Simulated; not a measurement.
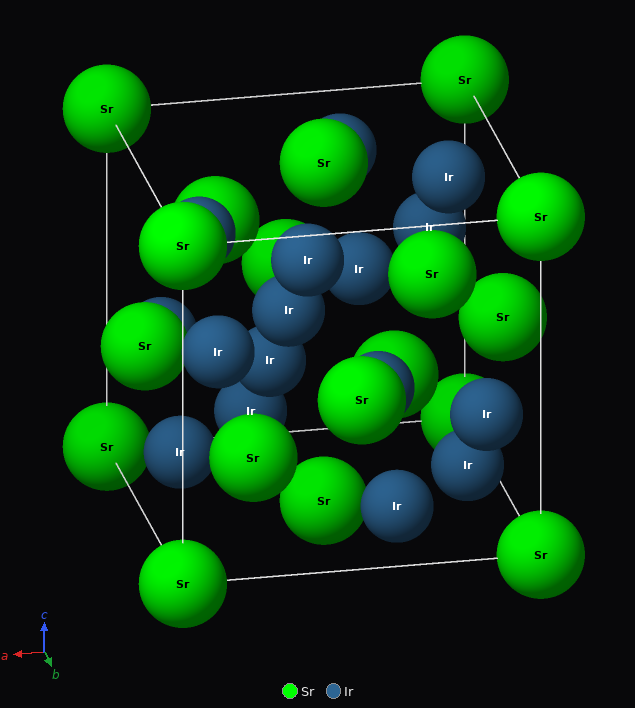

The image is a spheres-only drawing of a crystal, viewed from a general direction. The parallelepiped is the conventional unit cell. Cell: a = 7.746 Å, b = 7.746 Å, c = 7.746 Å, α = 90.00°, β = 90.00°, γ = 90.00°.

What can be read from this drawing?

- The material is SrIr2.
- The atoms follow space group Fd-3m (No. 227); the Bravais lattice is face-centred cubic.
- The prototype is cubic Laves phase (C15, MgCu₂ type).
- The cell has 24 atoms, namely 8 Sr, 16 Ir.
- Each Sr has twelve Ir and four Sr (about 3.2 Å to Ir, 3.4 Å to Sr). The coordination shell of Ir holds six Sr and six Ir (about 3.2 Å to Sr, 2.7 Å to Ir).

The structure was taken from a structure listed in the Materials Project. The final geometry of a relaxation with DFT PBE, scalar-relativistic, plane waves, PAW is shown.

Cost: the PBE cell relaxation behind this (6 atoms in its input) took 60 s of wall time on one thread of Intel Xeon Platinum 8259CL (Skylake/Cascade Lake), with a peak memory of 0.53 GiB. The host was shared, and the program was a development build.
